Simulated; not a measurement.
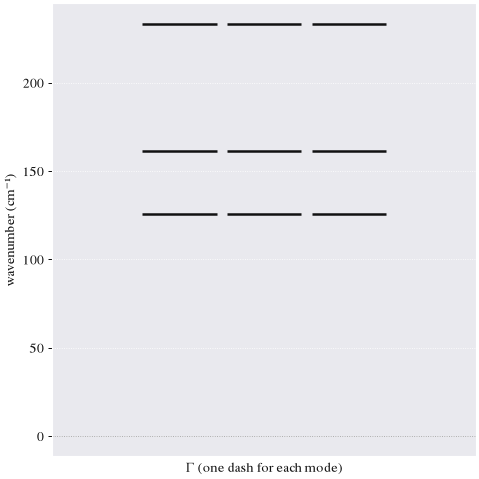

How it was computed, with an electronic-structure code: harmonic phonon frequencies at the zone centre with atoms at rest in the given cell, without the long-range term of polar modes, the three translations left out, imaginary frequencies are negative; plane waves with PAW datasets, Γ-centred k mesh. Level: PBEsol, no spin polarisation.

| setting | value |
| --- | --- |
| wave cutoff | 420 eV |
| k mesh | 10×10×10 |
| occupations | Fermi–Dirac |
| smearing width | 0.15 eV |
| pressure | 0 GPa |
| phonon method | linear response |

Starting cell:
```cif
data_structure
_symmetry_space_group_name_H-M 'P 1'
_symmetry_Int_Tables_number 1
_cell_length_a 3.9537
_cell_length_b 3.9537
_cell_length_c 3.9537
_cell_angle_alpha 90.000
_cell_angle_beta 90.000
_cell_angle_gamma 90.000
_cell_volume 61.80
loop_
_atom_site_label
_atom_site_type_symbol
_atom_site_fract_x
_atom_site_fract_y
_atom_site_fract_z
_atom_site_occupancy
Sc1 Sc 0.00000 0.00000 0.00000 1
Pt1 Pt 0.00000 0.50000 0.50000 1
Pt2 Pt 0.50000 0.00000 0.50000 1
Pt3 Pt 0.50000 0.50000 0.00000 1
```

Zone-centre optical phonon frequencies (the three acoustic modes are left out) for ScPt₃, space group Pm-3m (No. 221).

No frequency is imaginary, so the structure is stable to these displacements (zone-boundary modes weren't tested here). The highest mode lies at 233.2 cm⁻¹. The optical modes lie at 125.4 (×3), 161.0 (×3), 233.2 (×3) cm⁻¹.

Limits of the calculation: metal sensitive to the k mesh.

Time and hardware: a run of the PBEsol phonon calculation behind this took 3.9 min (wall time) on one thread of Arm Neoverse V1, with a peak memory of 1.7 GiB. Launch command: `dft run input.yaml --threads 1 --pin off --max-ram 3072MiB --backend cpu --events-out ev --progress --plain --runs-dir out`. The host was shared, and the program was a development build.
